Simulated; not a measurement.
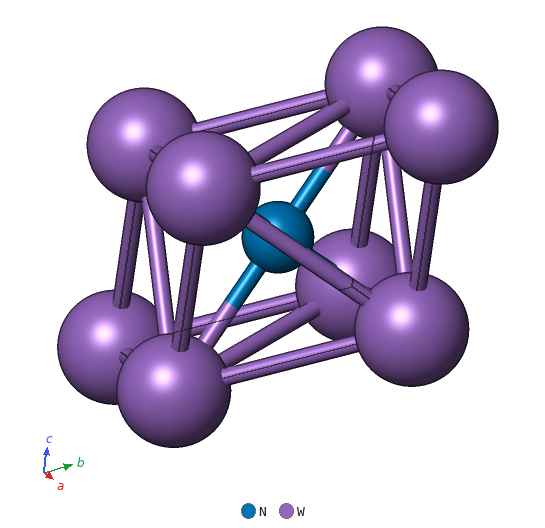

Ball-and-stick drawing of the structure, looking slightly off an axis. The wireframe shows the simulation cell.

```yaml
crystal:
  lattice:
    - [0.00000, 2.06379, 2.06379]
    - [2.06379, 0.00000, 2.06379]
    - [2.06379, 2.06379, 0.00000]
  atoms:
    - { symbol: N, position: [0.50000, 0.50000, 0.50000] }
    - { symbol: W, position: [0.00000, 0.00000, 0.00000] }
```

Run with DFT, PAW plane waves, PBE and these settings: E_cut = 420 eV, a 14×14×14 grid in reciprocal space, Gaussian smearing of 0.043 eV, no spin polarisation. The pressure of the cell is 80 GPa.

### What net charge does each kind of atom have (Bader)?

W +1.71 e; N -1.71 e.

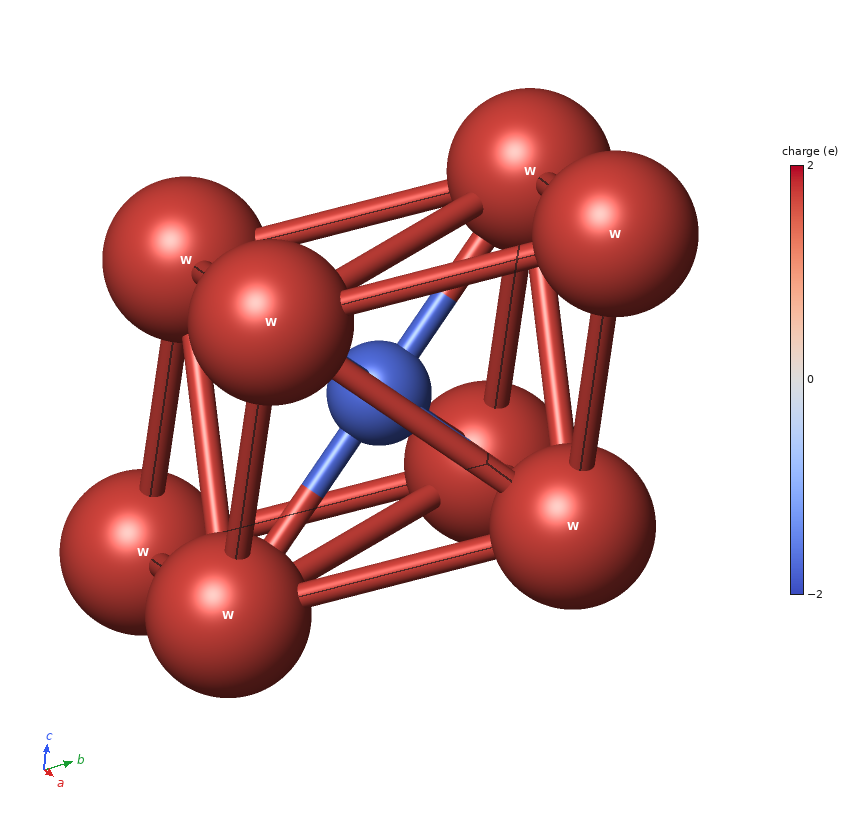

The atoms coloured by those charges.

The model is a structure as deposited in the Crystallography Open Database, scaled to 99.8 % of the listed volume; its atoms and cell weren't optimised. An electronic-structure calculation with the program was run on it.

At this level of theory the cell isn't at rest (compressed, at 80 GPa), so its distances can differ from those at equilibrium, the more so the softer the solid.

The run behind this (2 atoms in its input) took 15 s of wall time on one thread (processor not recorded). The program was a development build.
